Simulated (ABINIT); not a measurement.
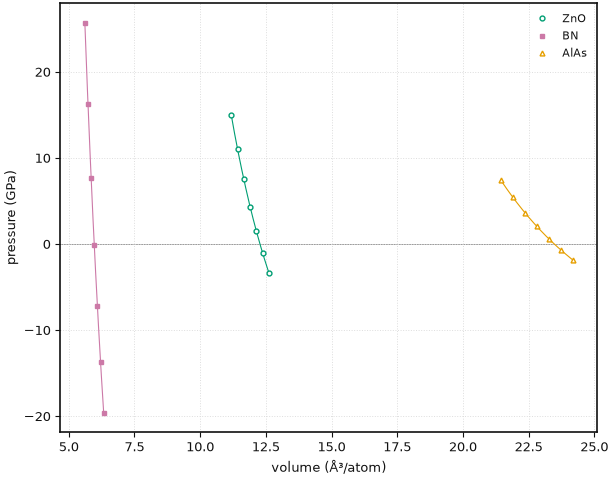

The figure shows the pressure against volume, with one curve for each compound, for AlAs, BN and ZnO (all in space group P6_3mc (No. 186)).

Computed with ABINIT 10.8.3: plane-wave DFT, no spin polarisation; energies at scaled volumes of the given cell, shape and fractions fixed, counted from the fit's minimum, third-order Birch-Murnaghan fit. Level: PBE.

- occupations: Fermi–Dirac
- smearing width: 0.05 eV
- potentials: JTH PAW PBE v2.0

Settings that differ: ZnO: wave cutoff 626 eV, k mesh 9×9×5; BN: wave cutoff 707 eV, k mesh 12×12×6; AlAs: wave cutoff 408 eV, k mesh 8×8×4.

Question: Order the curves by fitted equilibrium volume, smallest first.

Answer: BN 5.969, ZnO 12.301, AlAs 23.498 Å³/atom.

Question: Order the curves by fitted bulk modulus, smallest first.

Answer: AlAs 66.8, ZnO 129.2, BN 373.1 GPa.

Limits of the calculation: pressures at fixed basis lie under the slope of the energies; the atomic fractions, and in a volume scan the shape, are frozen while scaling, which makes layered, chain and framework solids too stiff.

Cost: 3 timed runs behind this (PBE equation of state; inputs of 4 atoms) needed 4.1 to 8.5 min of wall time each, on one thread of various AMD EPYC, Arm Neoverse and Intel Xeon processors. Launch command: `abinit run.abi > log 2>&1`. The hosts were shared with other jobs, which can slow a run.
